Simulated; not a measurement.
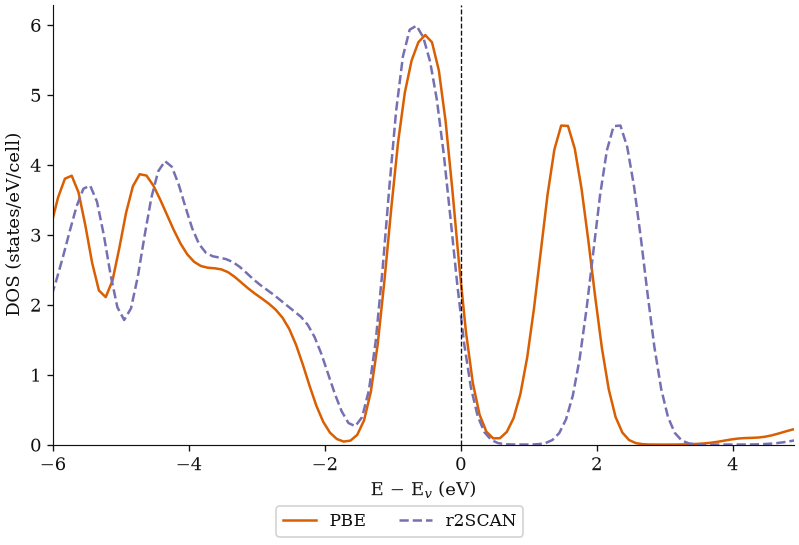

Total densities of states of NaCoO$_{2}$, space group R-3m, 4 atoms in the primitive cell, relaxed with r2SCAN, then under +1.24 % hydrostatic strain (a = 2.917 Å, c = 15.672 Å (hexagonal axes)), by two methods on the same cell. The DOS curves are built from the levels of the k mesh with Gaussians 0.55 eV wide, which also blur the band edges; ripples of that width can come from the mesh. Each is counted from its own valence-band top.

> How do the methods compare?

PBE gives a gap of 0.91 eV and r2SCAN gives a gap of 1.70 eV.

Settings. PBE: built-in PAW set, no spin polarisation, no spin-orbit coupling, 10×10×10 k mesh, 420 eV cutoff, Fermi-Dirac smearing of 0.02 eV. r2SCAN: built-in PAW set, no spin polarisation, no spin-orbit coupling, 10×10×10 k mesh, 500 eV cutoff, fixed occupations.

Gaps are the smallest over all k points computed. The cell is at 1 GPa in PBE and −6 GPa in r2SCAN. LDA, GGA and most meta-GGA functionals understate gaps. r2SCAN: the PAW data sets were made with another functional.

Wall-clock times with 4 atoms in the input: PBE single point, 1.9 s; r2SCAN single point, 4.7 s. They ran on 4 threads of Arm Neoverse V1. The times give a sense of scale, and aren't a controlled comparison. The hosts were shared with other jobs. The program was a development build.
